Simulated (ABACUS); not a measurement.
**FeNi: 7 runs along one coordinate**

System: FeNi (P4/mmm, 2 atoms in the cell).
Method: Kohn-Sham DFT of a periodic cell, PBE, PseudoDojo NC SR 0.4.1 PBE standard, spin-polarised (ABACUS 3.10.1).

The 7 runs differ only in the geometry, by an even scaling of the cell at fixed fractional positions. The structure derives from an entry of the Crystallography Open Database.

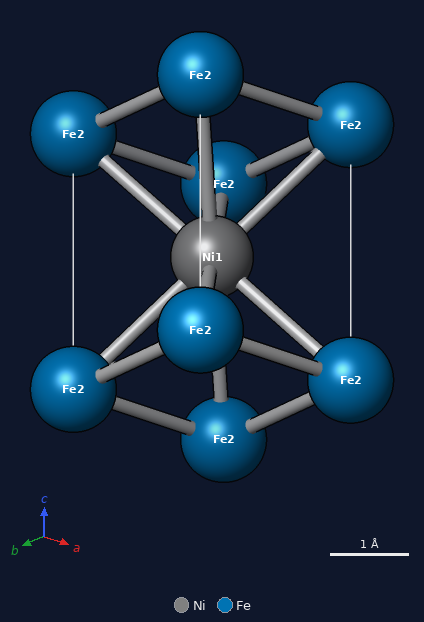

Figure 1. The structure of run 4 (ball-and-stick view of the cell of the calculation, seen at an oblique angle; atoms are numbered from 1 in the order of the input).

### Input file of run 4
```
INPUT_PARAMETERS
suffix              FeNi
calculation         scf
basis_type          pw
pseudo_dir          ./
symmetry            1
dft_functional      pbe
ecutwfc             98
pseudo_rcut         10
nspin               2
nbands              23
ks_solver           dav
smearing_method     fd
smearing_sigma      0.00367493
scf_thr             1e-08
scf_nmax            100
mixing_type         broyden
mixing_beta         0.4
cal_force           1
cal_stress          1
kpar                4
```

### File STRU of run 4
```
ATOMIC_SPECIES
Ni 58.6934 Ni.upf
Fe 55.8450 Fe.upf

LATTICE_CONSTANT
1.8897261246

LATTICE_VECTORS
2.5330000000 0.0000000000 0.0000000000
0.0000000000 2.5330000000 0.0000000000
0.0000000000 0.0000000000 3.5820000000

ATOMIC_POSITIONS
Direct

Ni
0.0
1
0.5000000000 0.5000000000 0.5000000000 1 1 1 mag 1

Fe
0.0
1
0.0000000000 0.0000000000 0.0000000000 1 1 1 mag 3
```

### File KPT of run 4
```
K_POINTS
0
Gamma
10 10 8 0 0 0
```

Command:
```bash
OMP_NUM_THREADS=1 mpirun -np 4 abacus > log
```

Run 3 differs from it as follows:
```diff
-2.5330000000 0.0000000000 0.0000000000
-0.0000000000 2.5330000000 0.0000000000
-0.0000000000 0.0000000000 3.5820000000
+2.5159994878 0.0000000000 0.0000000000
+0.0000000000 2.5159994878 0.0000000000
+0.0000000000 0.0000000000 3.5579590072
```

### Results, with one run withheld

```csv
run,volume per atom (Å³),"free energy per atom, from the lowest run given (meV)",pressure (GPa)
1,10.802,18.82,11.09
2,11.032,6.37,6.31
3,11.261,?,?
4,11.491,0.00,−1.59
5,11.721,4.66,−4.88
6,11.951,13.78,−7.83
7,12.181,26.93,−10.49
```

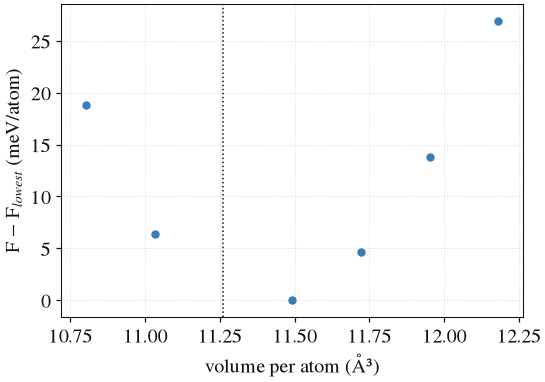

Figure 2. Free energy per atom of the runs given; the dotted line marks run 3.

Estimate the energy of run 3 from the others.

A cubic polynomial in V^(−2/3) (the Birch–Murnaghan form), fitted to the 6 runs given, misses them by at most 0.02 meV per atom. With x = V^(−2/3) − 0.19614 Å⁻², it reads F = 0.21264 − 1034.6 x + 3.7172e+05 x² + 8.5096e+05 x³ (meV per atom). At run 3 it gives 0.36 meV per atom, and the run itself gives 0.36. The slope of the fit gives a pressure −dF/dV of 2.16 GPa there, and the run prints 2.11 GPa. The two needn't agree exactly: the fit is approximate, and the printed stress carries an error of its own. The fit has its minimum at 11.391 Å³ per atom, where V d²F/dV² gives 183 GPa. Cell shape and fractional positions are held, so this is the stiffness under even scaling; the relaxed bulk modulus wasn't computed.

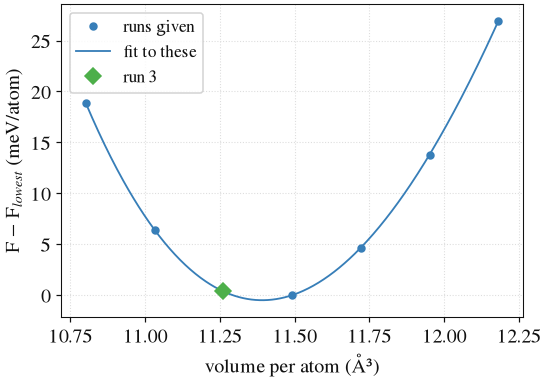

Figure 3. The fit and the withheld run.

### Some lines of the output (run 3)
```
[...]
 E_Fermi        1.3581567550         18.4786706454
 E_Fermi        1.3601521156         18.5058189196
 E_Fermi        1.3616787784         18.5265902316
 E_Fermi        1.3610674835         18.5182731379
 E_Fermi        1.3611016738         18.5187383206
 E_Fermi        1.3611269305         18.5190819560
 E_Fermi        1.3611004939         18.5187222671
 E_Fermi        1.3611016642         18.5187381906
 E_KS(sigma->0) -586.2716226353      -7976.6346435459
 E_Fermi        1.3610986947         18.5186977886
 final etot is -7976.639075 eV
 EFERMI = 18.518697789 eV
 TOTAL-PRESSURE: 21.114789 KBAR
 !FINAL_ETOT_IS -7976.6390750450091218 eV
```

Time and hardware: 7 timed runs behind this (PBE equation of state; inputs of 2 atoms) took 11 to 23 s of wall time each (median 12 s), on 4 MPI ranks of AMD EPYC 9R05 (Zen 5). The hosts were shared with other jobs.
